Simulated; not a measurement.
System: wurtzite CdS, space group P6_3mc (No. 186), 4 atoms in the cell.

```cif
data_structure
_symmetry_space_group_name_H-M 'P 1'
_symmetry_Int_Tables_number 1
_cell_length_a 4.1500
_cell_length_b 4.1500
_cell_length_c 6.7370
_cell_angle_alpha 90.000
_cell_angle_beta 90.000
_cell_angle_gamma 120.000
_cell_volume 100.48
loop_
_atom_site_label
_atom_site_type_symbol
_atom_site_fract_x
_atom_site_fract_y
_atom_site_fract_z
_atom_site_occupancy
Cd1 Cd 0.66667 0.33333 0.50000 1
Cd2 Cd 0.33333 0.66667 0.00000 1
S1 S 0.66667 0.33333 0.87500 1
S2 S 0.33333 0.66667 0.37500 1
```

Level of theory: revPBE, built-in PAW, no spin polarisation, no spin-orbit coupling, 7×7×4 k mesh, 420 eV cutoff, Fermi-Dirac smearing of 0.05 eV.

Predict the main features of the band structure and density of states. The path is Γ–M–K–Γ–A–L–H–A|L–M|K–H.

The material is gapped. The gap along this path is 1.33 eV and direct: both edges lie at Γ. Two bands meet at the valence-band top at Γ: it is doubly degenerate (spin aside). The next level lies only 0.04 eV lower. The top valence band spans 1.7 eV and the lowest conduction band 3.6 eV. The direct gaps are 1.33 eV at Γ, 4.89 eV at L and 4.51 eV at M.

The PAW data sets were made with another functional. LDA, GGA and most meta-GGA functionals understate gaps. The cell is at 4 GPa in this functional.

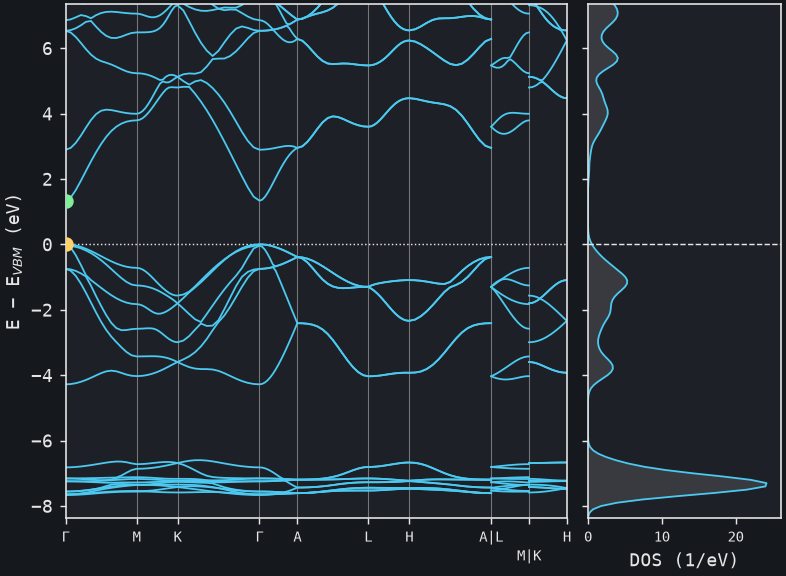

Band structure and density of states. Energies are counted from the top of the valence band. The DOS curve is built from the levels of the k mesh with Gaussians 0.55 eV wide, which also blur the band edges; ripples of that width can come from the mesh.

Run time: the revPBE band structure behind this (4 atoms in its input) took 32 s of wall time on 2 threads of Intel Xeon at 2.5 GHz (Skylake/Cascade Lake), with a peak memory of 0.51 GiB. Launch command: `dft run input.yaml --threads 2 --pin off --max-ram 5632MiB --backend cpu --events-out ev --progress --plain --runs-dir out`. The host was shared with other jobs. The program was a development build.
